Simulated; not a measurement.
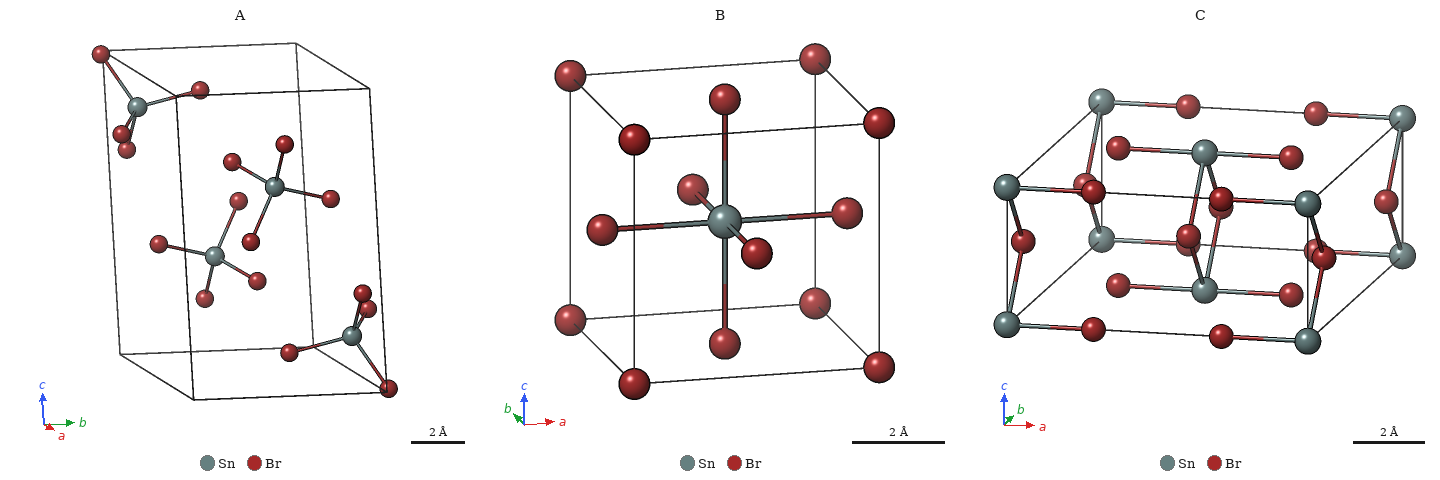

Three structures of SnBr₄, each relaxed to rest (conventional cells in solid outline, small ones repeated, each panel with its own scale). Method: DFT PBE, scalar-relativistic, plane waves, PAW, without spin polarisation.

Give the type and space group of each panel.

Answer. A: 20 atoms a cell on a primitive monoclinic lattice, P2_1/c; B: 5 atoms a cell on a primitive cubic lattice, Pm-3m; C: 10 atoms a cell on a base-centred orthorhombic lattice, Cmmm.

Which of these is lowest in energy, and how far above it do the others lie?

Answer. A, then C (+99 meV/atom) and B (+498 meV/atom), energies at zero smearing.

Collect the results in a table.

Answer.
| panel | structure | E − E(lowest) (meV/atom) | volume (Å³/atom) | gap (eV) |
| --- | --- | --- | --- | --- |
| A | P2_1/c | 0 | 49.6 | 2.67 |
| C | Cmmm | 99 | 39.4 | 1.06 |
| B | Pm-3m | 498 | 34.3 | metal |

Some of these may be structure types tried for this composition rather than known phases, and the most stable form need not be among them. Gaps are taken on the k-mesh, the band path or extra points of each run.

Timing: 3 timed runs behind this (PBE cell relaxation; inputs of 5 to 20 atoms) took 27 s to 6.8 min of wall time each, on 1 to 4 threads of Arm Neoverse V1 or Intel Xeon 6975P-C (Granite Rapids). The hosts were shared, and the program was a development build.
